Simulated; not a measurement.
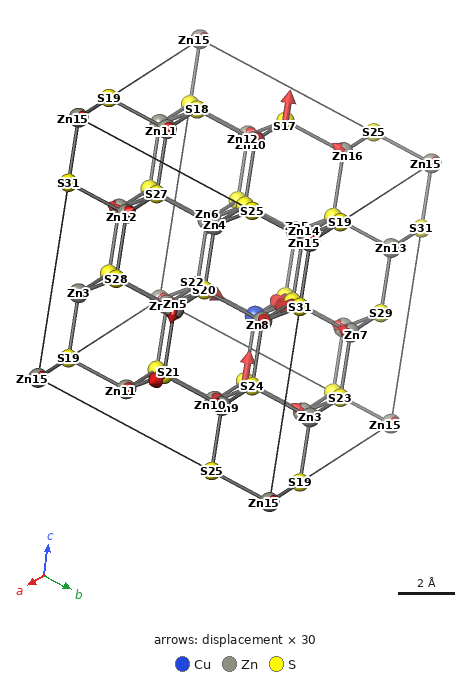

This is a relaxation of a defect cell of composition Zn₁₅CuS₁₆. The starting structure is drawn; red arrows show the displacements, 30 times their true length.

The picture is a ball-and-stick view of the cell of the calculation, seen slightly off an axis.

Method: DFT PBE, scalar-relativistic, plane waves, PAW.

Input file:
```yaml
crystal:
  lattice:
    - [5.4423574058, 5.4423574058, -5.4423574058]
    - [-5.4423574058, -5.4423574058, -5.4423574058]
    - [-5.4423574058, 5.4423574058, 5.4423574058]
  atoms:
    - { symbol: Cu, position: [0.25, 0.5, 0.25], spin: 0.2 }
    - { symbol: Zn, position: [0.5, 0.25, 0.25] }
    - { symbol: Zn, position: [0.75, 0.0, 0.25] }
    - { symbol: Zn, position: [0.75, 0.5, 0.75] }
    - { symbol: Zn, position: [0.0, 0.5, 0.5] }
    - { symbol: Zn, position: [0.25, 0.25, 0.5] }
    - { symbol: Zn, position: [0.5, 0.0, 0.5] }
    - { symbol: Zn, position: [0.75, 0.75, 0.5] }
    - { symbol: Zn, position: [1.0, 0.75, 0.25] }
    - { symbol: Zn, position: [0.5, 0.5, 0.0] }
    - { symbol: Zn, position: [0.75, 0.25, 0.0] }
    - { symbol: Zn, position: [0.0, 0.25, 0.75] }
    - { symbol: Zn, position: [0.25, 1.0, 0.75] }
    - { symbol: Zn, position: [0.5, 0.75, 0.75] }
    - { symbol: Zn, position: [0.0, 0.0, 0.0] }
    - { symbol: Zn, position: [0.25, 0.75, 0.0] }
    - { symbol: S, position: [0.25, 0.5, 0.0], spin: 0.2 }
    - { symbol: S, position: [0.5, 0.25, 0.0] }
    - { symbol: S, position: [0.75, 0.0, 0.0] }
    - { symbol: S, position: [0.75, 0.5, 0.5] }
    - { symbol: S, position: [0.0, 0.5, 0.25], spin: 0.2 }
    - { symbol: S, position: [0.25, 0.25, 0.25], spin: 0.2 }
    - { symbol: S, position: [0.5, 0.0, 0.25] }
    - { symbol: S, position: [0.75, 0.75, 0.25] }
    - { symbol: S, position: [0.0, 0.75, 0.0] }
    - { symbol: S, position: [0.5, 0.5, 0.75] }
    - { symbol: S, position: [0.75, 0.25, 0.75] }
    - { symbol: S, position: [0.0, 0.25, 0.5] }
    - { symbol: S, position: [0.25, 0.0, 0.5] }
    - { symbol: S, position: [0.5, 0.75, 0.5], spin: 0.2 }
    - { symbol: S, position: [0.0, 0.0, 0.75] }
    - { symbol: S, position: [0.25, 0.75, 0.75] }
  host:
    lattice:
      - [0.0, 2.7211787029, 2.7211787029]
      - [2.7211787029, 0.0, 2.7211787029]
      - [2.7211787029, 2.7211787029, 0.0]
    atoms:
      - { symbol: Zn, position: [0.0, 0.0, 0.0] }
      - { symbol: S, position: [0.25, 0.25, 0.25] }
basis:
  ecutwfc: 420
  xc_grid: 2
kpoints:
  mp_grid: { grid: [2, 2, 2], shift: [0.5, 0.5, 0.5] }
hamiltonian:
  xc: pbe
scf:
  occupations: { method: gaussian, width: 0.02 }
  lower_state_search: "off"
output:
  forces: true
  stress: false
  eigenvalues: true
  populations: true
  charged_corrections:
    defect_position: [0.25, 0.5, 0.25]
    epsilon: [[9.3731, 0.0, 0.0], [0.0, 9.3731, 0.0], [0.0, 0.0, 9.3731]]
  write_density: true
  write_potential: true
  elf: true
  volumetric_format: npy
magnetization:
  spin_polarized: true
relax:
  adjacent_minimum: "off"
  f_tol: 0.03
  max_steps: 40
```

Run as
```bash
dft run input.yaml --threads 8 --pin off --max-ram 16384MiB --backend cpu --events-out ev --progress --plain --runs-dir out
```

What happened in the run?

Answer. Over 2 geometry steps the energy falls by 26.4 meV per cell of the calculation. The largest force component goes from 0.14 to 0.0035 eV/Å. The largest moves, 0.038 Å, are those of S17, S21, S22 and S30. S22 goes along +b. Largest moves by element: S 0.038 Å, Zn 0.018 Å. Cu stays in place. The cell doesn't change. Among the contacts that change: Cu1–S17 2.357 → 2.318 Å, Zn10–S17 2.357 → 2.352 Å. The run took 62 s on 8 threads of Arm Neoverse V1, on a shared host, peak memory 2.5 GiB.
